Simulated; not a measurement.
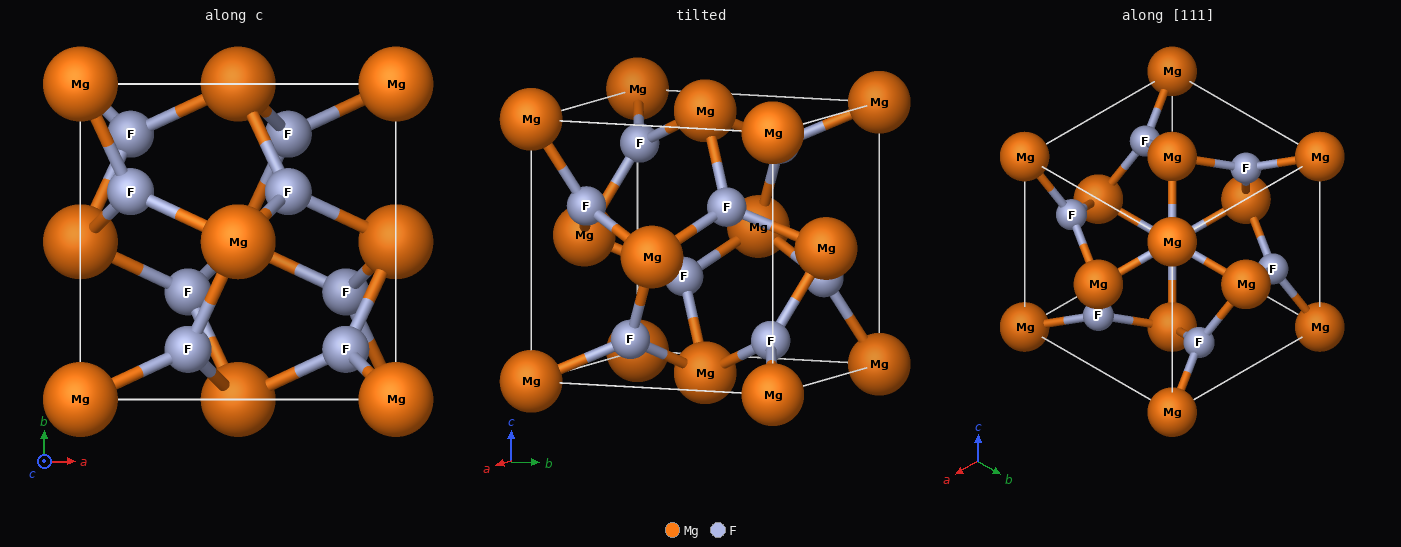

Crystal structure, ball-and-stick style, seen along the c axis, slightly off an axis and along [111]. Lines trace the edges of the conventional unit cell.

Cell constants: a = 4.94 Å, b = 4.94 Å, c = 4.94 Å, α = 90.00°, β = 90.00°, γ = 90.00°.

Which compound is drawn?

Answer. MgF2. The cell holds 4 Mg, 8 F, counting shared atoms by their share.

Determine the space group.

Answer. Pa-3 (No. 205), with Mg on 4a and F on 8c.

What is the coordination of F?

Answer. Each F has three Mg in a trigonal planar arrangement at about 2.0 Å.

Does the bonding give isolated units, chains, sheets or a framework?

Answer. The bonds build a three-dimensional framework.

The model was built from a structure listed in the Materials Project. Earlier steps of the study, as a rule a relaxation of our own, may have changed the cell and positions, so they can lie some per cent off the listed ones. It went into a calculation with the program.

Cost: the PBE0 single point behind this (12 atoms in its input) needed 30 s on one NVIDIA H100 GPU, with 2 threads of AMD EPYC 7R13 (Zen 3). The host was shared, so the time is rough. The program was a development build.
